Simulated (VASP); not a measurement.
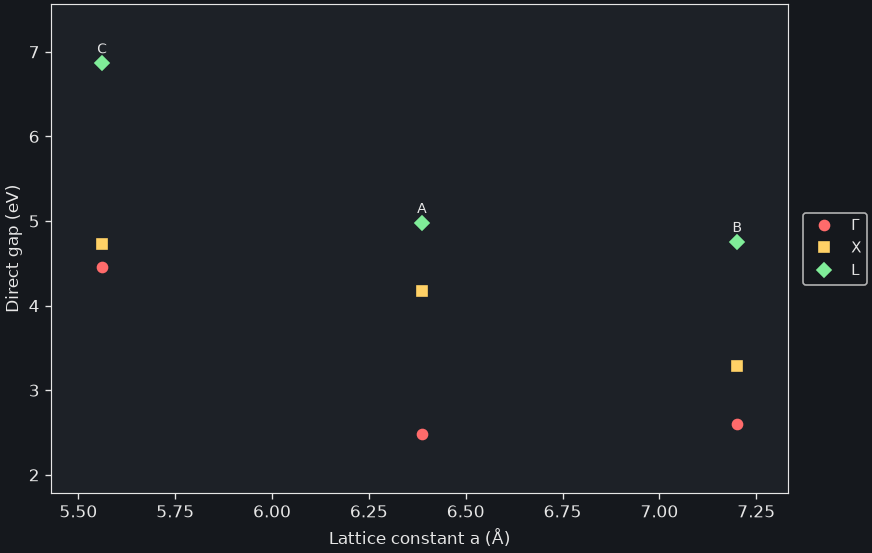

Direct gap at each named k point, for three antifluorite-type crystals against the lattice constant, each in the cell that this method relaxed. All by VASP with LDA, without spin-orbit coupling, no moments; potentials: VASP PAW LDA potentials, release 64 (Li_sv, S); VASP PAW LDA potentials, release 64 (Na_pv, S); VASP PAW LDA potentials, release 64 (K_sv, S).

Which letter is which compound? They are Li₂S, Na₂S and K₂S.

A is Na₂S; B is K₂S; C is Li₂S.

How does the value at Γ change from Li to K?

Li₂S 4.45, Na₂S 2.49 and K₂S 2.61 eV: it doesn't move in one direction down the group.

```
compound  a (Å)  k mesh  Γ (eV)  X (eV)  L (eV)  smallest gap found (eV)
    Li₂S  5.561   8×8×8    4.45    4.73    6.86                     3.11
    Na₂S  6.387   8×8×8    2.49    4.17    4.98                     2.49
     K₂S  7.202   6×6×6    2.61    3.29    4.75                     2.31
```

LDA, GGA and most meta-GGA functionals understate gaps. Li₂S and K₂S: the cell was derived from a database entry in an earlier step, so it needn't be the measured one. Na₂S: the cell comes from a database of computed structures, and whether it is the stable form of this composition wasn't checked. The cell was derived from a database entry in an earlier step, so it needn't be the measured one. In Li₂S and K₂S the smallest gap is indirect or lies off these points.

Run times: 3 timed runs behind this (LDA cell relaxation; inputs of 3 atoms) took 31 s to 2.3 min of wall time each, on one MPI rank of Intel Xeon 6975P-C (Granite Rapids) or Intel Xeon Platinum 8488C (Sapphire Rapids). Launch command: `mpirun -np 1 vasp_std > vasp.out`. The hosts were shared with other jobs, which can slow a run.
